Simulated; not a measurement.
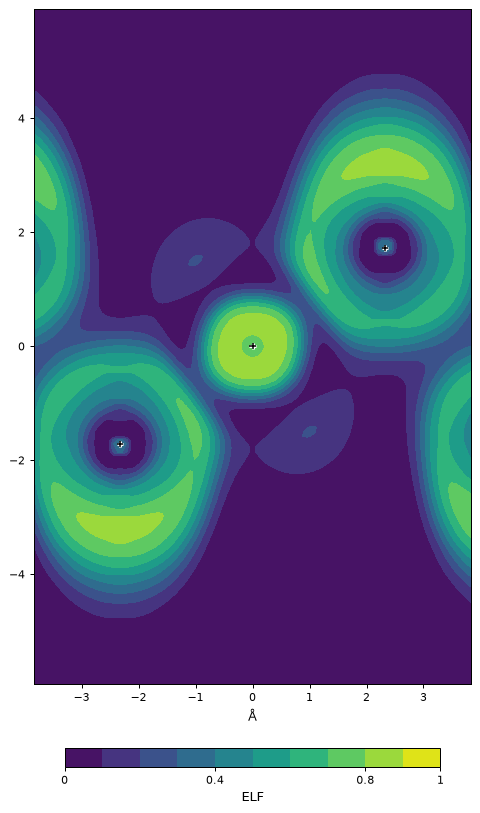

The ELF on a plane through atoms (crosses mark nuclei in the plane).

Method: DFT, PBE, plane waves, PAW.

Candidates:
A. MgTe, a = 4.32 Å, b = 7.29 Å, c = 6.86 Å, α = 90.00°, β = 90.00°, γ = 90.00°. Space group Cmcm; a structure from a database of computed crystals, not necessarily the ambient phase; started from the database structure prototype, which need not be the ambient phase; changed on purpose from its base cell (uniaxial x strain +2.6%).
B. HfTe₂ (slab), a = 4.03 Å, b = 4.03 Å, c = 31.35 Å, α = 90.00°, β = 90.00°, γ = 120.00°. Started from the 1T monolayer prototype, which need not be the ambient phase.

**Which candidate gave the map?**

Candidate B: HfTe₂ on the (110) plane of the calculation cell, a cut from vacuum to vacuum, which holds Hf and Te. Hf–Te (2.90 Å): the ELF peaks at about 0.70 in the valence shell of Te, 1.3 Å from its nucleus, and is about 0.60 at the midpoint.

Of two timed runs behind this (PBE single point; inputs of 3 to 4 atoms), the shorter took 5.2 s of wall time and the longer 7.7 s, on 4 threads of Arm Neoverse V1 or Arm Neoverse V2. The hosts were shared, and the program was a development build.
